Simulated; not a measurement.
# Calculations on YP

### Relaxation

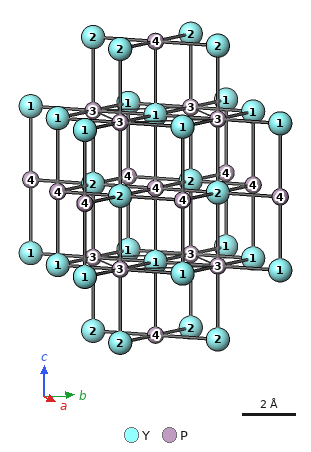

A crystal of YP (set up in I4/mmm), before the relaxation. Style: ball-and-stick. Shown: the cell of the calculation, slightly off an axis.

Case: biaxial strain in the a-b plane of -2.0 %; c and atoms relaxed.

The calculation used DFT PBEsol, scalar-relativistic, plane waves, PAW.

Input file:
```yaml
crystal:
  lattice:
    - [2.7456360211, 2.7456360211, 0.0]
    - [-2.7456360211, 2.7456360211, 0.0]
    - [0.0, 0.0, 5.6705788844]
  atoms:
    - { symbol: "Y", position: [0.5, 0.5, 0.0] }
    - { symbol: "Y", position: [0.0, 0.0, 0.5] }
    - { symbol: P, position: [0.0, 0.0, 0.0] }
    - { symbol: P, position: [0.5, 0.5, 0.5] }
basis:
  ecutwfc: 420
kpoints:
  mp_grid: { grid: [10, 10, 8] }
hamiltonian:
  xc: pbesol
scf:
  occupations: { method: gaussian, width: 0.1 }
output:
  forces: true
  stress: true
  eigenvalues: true
relax:
  adjacent_minimum: "off"
  f_tol: 0.008
  max_steps: 40
  cell: { stress_tol: 0.015, fix: [a, b, gamma] }
```

Command:
```bash
dft run input.yaml --threads 1 --pin off --max-ram 1331MiB --backend cpu --events-out ev --progress --plain --runs-dir out
```

Where does the relaxation end?

Answer. The atoms keep their places relative to the cell (all moves are under 0.005 Å). The volume changes by −0.7 %, with a = b unchanged at 3.883 Å, c 5.671 → 5.630 Å (−0.7 %). Some distances before and after: Y1–P4 2.835 → 2.815 Å. The space group stays I4/mmm (No. 139). Over 2 accepted moves (4 points after the start) the energy falls by 0.7 meV per atom. All forces vanish by symmetry, so only the cell relaxes. Pressure: 3.00 GPa at the start and 3.64 GPa at the end. The line search rejected the trial step at point 1 of the run, counted from 0. The SCF was repeated once at an unchanged geometry on a basis and grid sized afresh for the cell, which shifted the energy by less than 0.05 meV per atom at most.

History of the run:

```
step  E − E(0), meV/atom  pressure, GPa  volume, Å³/atom                      note
   0                0.00           3.00           21.374                          
   1                0.17           4.40           21.056                  rejected
   2               -0.71           3.61           21.230                          
   3               -0.72           3.64           21.223                          
   4               -0.71           3.64           21.223  same geometry, new basis
```

### Relaxation

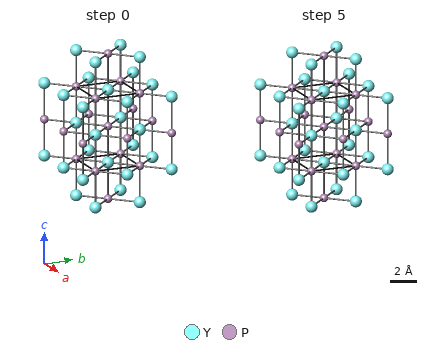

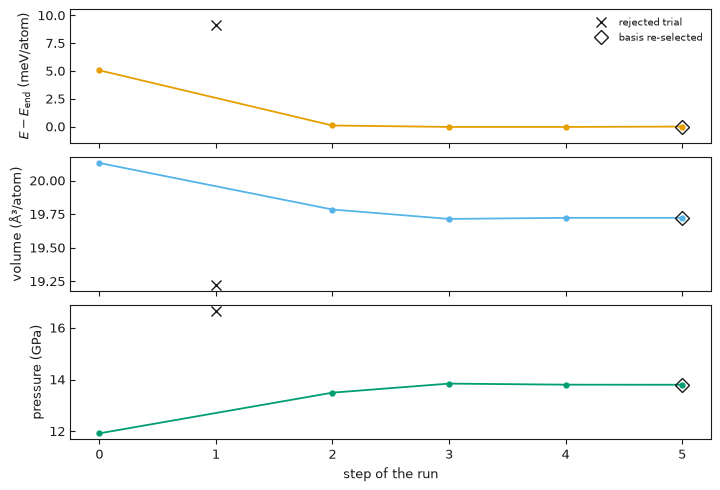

First and last geometry of a relaxation of solid YP (set up in I4/mmm), with the history of the run. The picture is a ball-and-stick view of the cell of the calculation, seen slightly off an axis.

Case: biaxial strain in the a-b plane of -6.0 %; c and atoms relaxed.

The calculation used DFT PBEsol, scalar-relativistic, plane waves, PAW.

Input file:
```yaml
crystal:
  lattice:
    - [2.6335692447, 2.6335692447, 0.0]
    - [-2.6335692447, 2.6335692447, 0.0]
    - [0.0, 0.0, 5.8050590161]
  atoms:
    - { symbol: "Y", position: [0.5, 0.5, 0.0] }
    - { symbol: "Y", position: [0.0, 0.0, 0.5] }
    - { symbol: P, position: [0.0, 0.0, 0.0] }
    - { symbol: P, position: [0.5, 0.5, 0.5] }
basis:
  ecutwfc: 420
kpoints:
  mp_grid: { grid: [10, 10, 8] }
hamiltonian:
  xc: pbesol
scf:
  occupations: { method: gaussian, width: 0.1 }
output:
  forces: true
  stress: true
  eigenvalues: true
relax:
  adjacent_minimum: "off"
  f_tol: 0.008
  max_steps: 40
  cell: { stress_tol: 0.015, fix: [a, b, gamma] }
```

Launched with:
```bash
dft run input.yaml --threads 1 --pin off --max-ram 1331MiB --backend cpu --events-out ev --progress --plain --runs-dir out
```

**Read the history and describe the run.**

It converged. The energy falls by 5.1 meV per atom in 3 accepted moves (5 points after the start). All forces vanish by symmetry, so only the cell relaxes. Pressure: 11.92 GPa at the start and 13.80 GPa at the end. The line search rejected the trial step at point 1 of the run, counted from 0. The SCF was repeated once at an unchanged geometry on a basis and grid sized afresh for the cell, which shifted the energy by less than 0.05 meV per atom at most. The atoms keep their places relative to the cell (all moves are under 0.005 Å). The volume changes by −2.0 %, with a = b unchanged at 3.724 Å, c 5.805 → 5.687 Å (−2.0 %). Near-neighbour distances that change, for instance: Y1–P4 2.903 → 2.844 Å. The space group stays I4/mmm (No. 139). The run took roughly 70 core-seconds on a shared host.

```csv
step,"E − E(0), meV/atom","pressure, GPa","volume, Å³/atom",note
0,0.00,11.92,20.131,
1,4.07,16.65,19.221,rejected
2,-4.96,13.49,19.785,
3,-5.09,13.84,19.714,
4,-5.09,13.80,19.723,
5,-5.06,13.80,19.723,"same geometry, new basis"
```

### A change

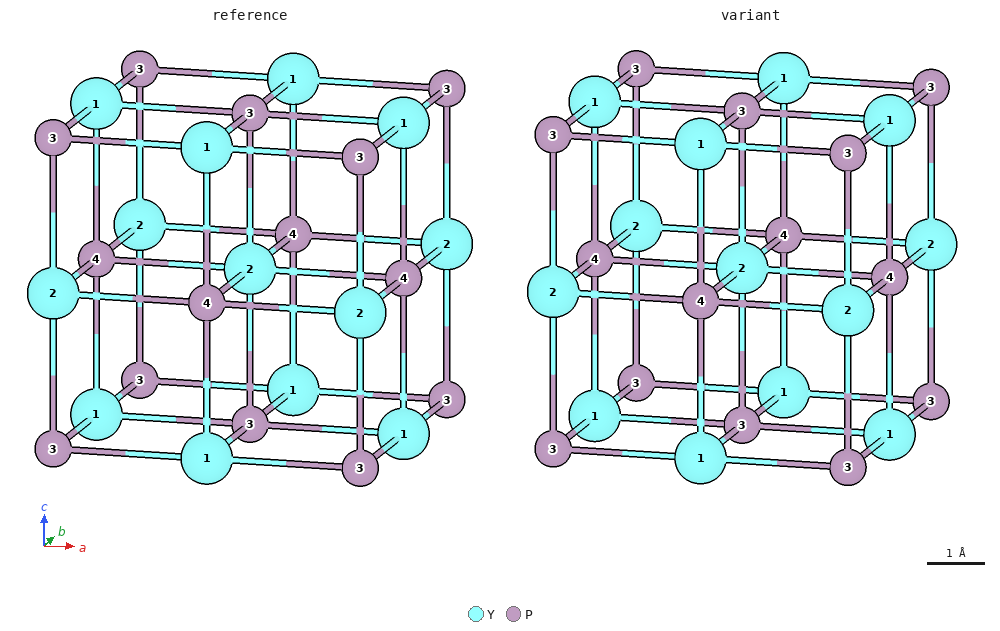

Left: solid YP (set up in Fm-3m). Right: the same structure after one change, at the same scale. The picture is a ball-and-stick view of the conventional cell (2 times the calculation's cell), seen slightly off an axis. Lengths and directions refer to the drawn axes.

These are results of DFT PBEsol, scalar-relativistic, plane waves, PAW, not measurements. Settings: plane-wave cutoff 420 eV; k-point mesh 10 × 10 × 8; occupations gaussian; smearing width 0.1 eV; no spin polarisation.

Q: What distinguishes the right structure from the left one?

A: Biaxial strain in the a–b plane, −4.0 %, is applied. The c axis and the atoms are relaxed.

Q: How do the computed properties respond?

A: It costs 61.3 meV per atom. The pressure goes from 0.0 to 8.2 GPa. The principal stresses (compression positive) are 0.0 GPa along c and 12.3 GPa across it. Cell: a = b 5.603 → 5.379 Å (−4.0 %), c 5.603 → 5.659 Å (+1.0 %). Volume −6.9 %. The atoms keep their places relative to the cell (all moves are under 0.005 Å). Near-neighbour distances before and after: P–Y 2.802 → 2.690 to 2.829 Å. The space group (tolerance 0.01 Å) goes from Fm-3m (No. 225) to I4/mmm (No. 139).
